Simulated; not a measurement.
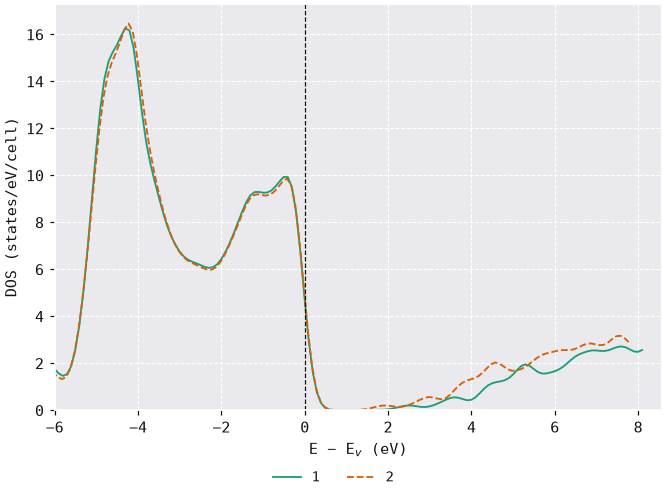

Total densities of states of ZnSnO₃, space group R3c (No. 161), 10 atoms in the primitive cell (a = 5.351 Å, c = 14.224 Å (hexagonal axes)), by two methods on the same cell. The DOS curves are built from the levels of the k mesh with Gaussians 0.55 eV wide, which also blur the band edges; ripples of that width can come from the mesh. Each is counted from its own valence-band top.

### Which curve is which? The methods: PBEsol, r2SCAN.

1 is r2SCAN; 2 is PBEsol. r2SCAN gives a gap of 1.64 eV and PBEsol gives a gap of 0.99 eV.

Settings. r2SCAN: built-in PAW, no spin polarisation, no spin-orbit coupling, 6×6×6 k mesh, 500 eV cutoff, Fermi-Dirac smearing of 0.05 eV. PBEsol: built-in PAW, no spin polarisation, no spin-orbit coupling, 6×6×6 k mesh, 420 eV cutoff, Fermi-Dirac smearing of 0.05 eV.

Gaps are the smallest over all k points computed. The cell is at −7 GPa in PBEsol and −8 GPa in r2SCAN. The PAW data sets were made with another functional. LDA, GGA and most meta-GGA functionals understate gaps. The cell comes from a database of computed structures, and whether it is the stable form of this composition wasn't checked.

Wall-clock times with 10 atoms in the input: PBEsol band structure, 42 s; r2SCAN band structure, 48 s. They ran on 4 threads of Intel Xeon at 2.5 GHz (Skylake/Cascade Lake). This isn't a like-for-like benchmark. The hosts were shared, and the program was a development build.
